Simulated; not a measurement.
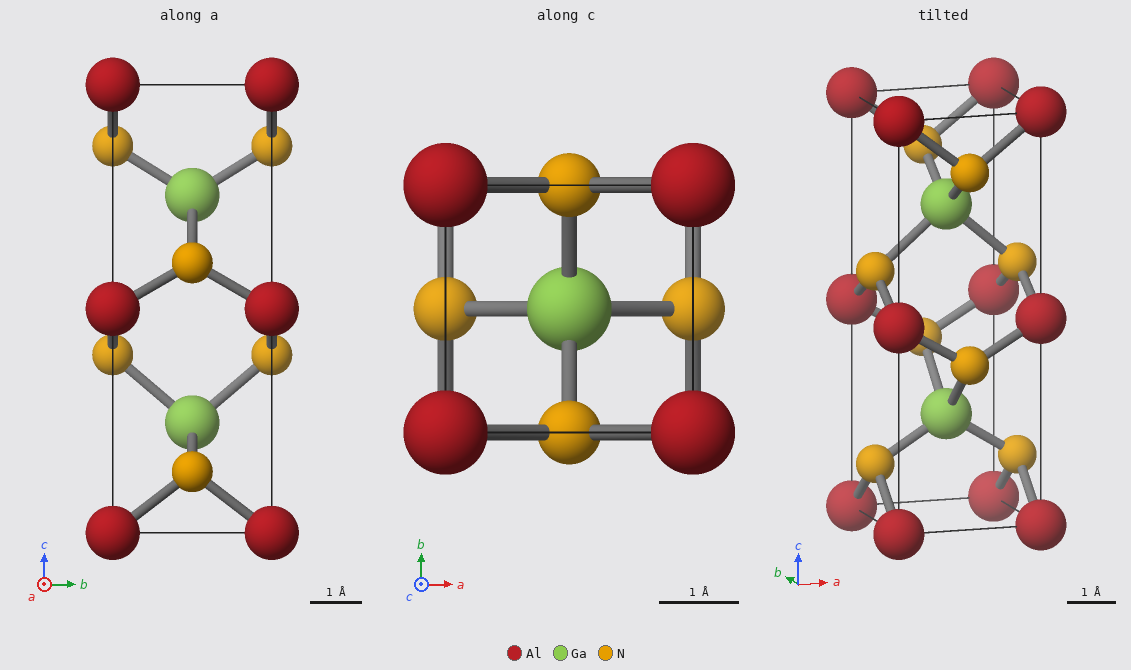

An orthographic ball-and-stick view of the structure, along the a axis, along the c axis and slightly off an axis. The box is the conventional unit cell; atoms on or close to its faces, edges and corners are drawn wherever they repeat.

- The formula is AlGaN$_{2}$.
- It takes space group P-4m2 (No. 115) on a primitive tetragonal lattice.
- There are 8 atoms in the cell: 2 Al, 2 Ga, 4 N.
- The coordination shell of Al holds four N in a distorted tetrahedral arrangement at about 1.8 to 2.0 Å. The neighbours of Ga are four N in a distorted tetrahedral arrangement at about 1.8 to 2.1 Å. N is surrounded by two Al and two Ga in a distorted tetrahedral arrangement (about 1.8 to 2.0 Å to Al, 1.8 to 2.1 Å to Ga).
- The bonds build a three-dimensional framework.

Its origin is a structure listed in the Materials Project. The cell was then strained or its atoms displaced on purpose. It went into a calculation with the program.

At this level of theory the run's own cell isn't at rest (compressed, at 4 GPa and force components up to 4.6 eV/Å), so its distances can differ from those at equilibrium, the more so the softer the solid.

Cost: the r2SCAN single point behind this (8 atoms in its input) took 6.4 s of wall time on 2 threads of Intel Xeon 6975P-C (Granite Rapids), with a peak memory of 0.58 GiB. Launch command: `dft run input.yaml --threads 2 --pin off --max-ram 5120MiB --backend cpu --events-out ev --progress --plain --runs-dir out`. The host was shared with other jobs. The program was a development build.
